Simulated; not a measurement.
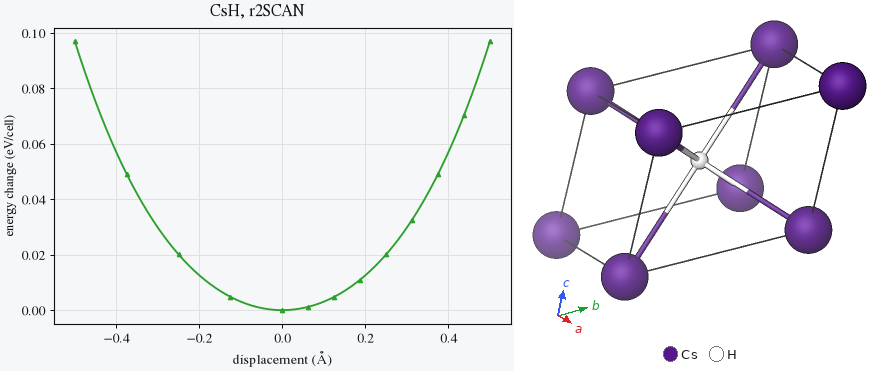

The figure shows the energy change against displacement for CsH, space group Fm-3m (No. 225). The cell is drawn beside the plot.

Structure:
```
CELL_PARAMETERS angstrom
0.00000 3.18800 3.18800
3.18800 0.00000 3.18800
3.18800 3.18800 0.00000
ATOMIC_POSITIONS crystal
Cs 0.00000 0.00000 0.00000
H 0.50000 0.50000 0.50000
```

Computed with an electronic-structure code: all atoms of one element of a crystal moved along a line, all else fixed, by plane-wave density functional theory with PAW datasets, free energies less that of the undisturbed cell; scalar-relativistic. Level: r2SCAN, no spin polarisation.

```json
{"setting": "wave cutoff", "value": "500 eV"}
{"setting": "k mesh", "value": "6×6×6"}
{"setting": "occupations", "value": "Gaussian"}
{"setting": "smearing width", "value": "0.05 eV"}
{"setting": "k shift", "value": "(0, 0, 0) (mesh steps)"}
{"setting": "start", "value": "relaxed"}
{"setting": "moved element", "value": "Cs"}
{"setting": "direction", "value": "(0, 0, 1) (Cartesian unit vector)"}
```

The points at displacement −0.375, −0.125, 0.25 and 0.5 follow from computed ones by symmetry.

Is the starting structure at a minimum along this coordinate?

Yes: the energy rises on both sides of the starting structure, which is therefore a minimum along this path.

What does the calculation give for the harmonic force constant k (E = k x²/2 near the start)?

0.599 eV/Å².

The computed values:

```
displacement (Å)  energy change (eV/cell)
         -0.5000                   0.0970
         -0.3750                   0.0491
         -0.2500                   0.0201
         -0.1250                   0.0048
          0.0000                   0.0000
          0.0625                   0.0012
          0.1250                   0.0048
          0.1875                   0.0110
          0.2500                   0.0201
          0.3125                   0.0326
          0.3750                   0.0491
          0.4375                   0.0703
          0.5000                   0.0970
```

Time and hardware: 8 of the runs behind this (r2SCAN single point; inputs of 2 atoms) took 2.4 to 5 s of wall time each (median 5 s), on one thread (processor not recorded). The program was a development build.
